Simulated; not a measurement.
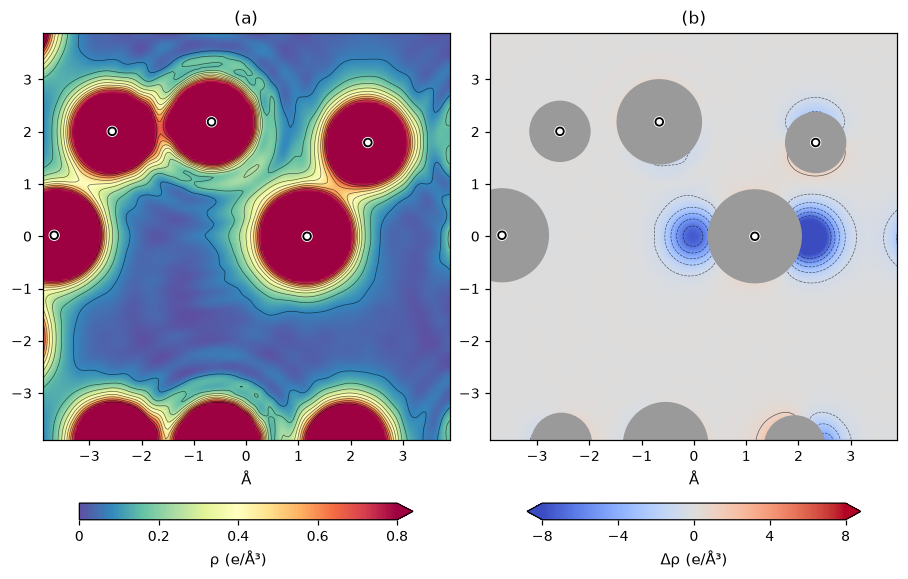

A point defect in Zn3In2O6, in a 44-site supercell (relaxed): (a) valence pseudo-density and (b) its difference from the perfect crystal, on a plane through the defect site (centre) and two of its neighbours; periodic copies of the defect may show near the edges. Circles mark nuclei; grey discs cover the cores in (b).

Host space group R3m; k mesh 2×2×1, Gaussian smearing of 0.05 eV; spin-polarised. The host cell comes from a database of computed structures, not from a measurement. Periodic copies of the defect are only 6.9 Å apart, so its states may overlap. The defect started at one place with small seeded moments; other sites and spin states weren't tried.

These are results of DFT PBE, scalar-relativistic, plane waves, PAW, not measurements.

Which defect is it: interstitial H, an oxygen vacancy or interstitial Li?

An oxygen vacancy: the site holds no atom, and the density that its bonds or shells gave is missing. Counted by group (filled d shells left out), the cell holds 6 valence electrons fewer than the perfect one, and no moment.

Run times: 3 timed runs behind this (inputs of 43 to 44 atoms) needed 15 s to 6.9 min of wall time each, on 4 threads of Arm Neoverse N1. Launch command: `dft run input.yaml --threads 4 --pin off --max-ram 10240MiB --backend cpu --events-out ev --progress --plain --runs-dir out`. The machines were shared with other jobs. The program was a development build.
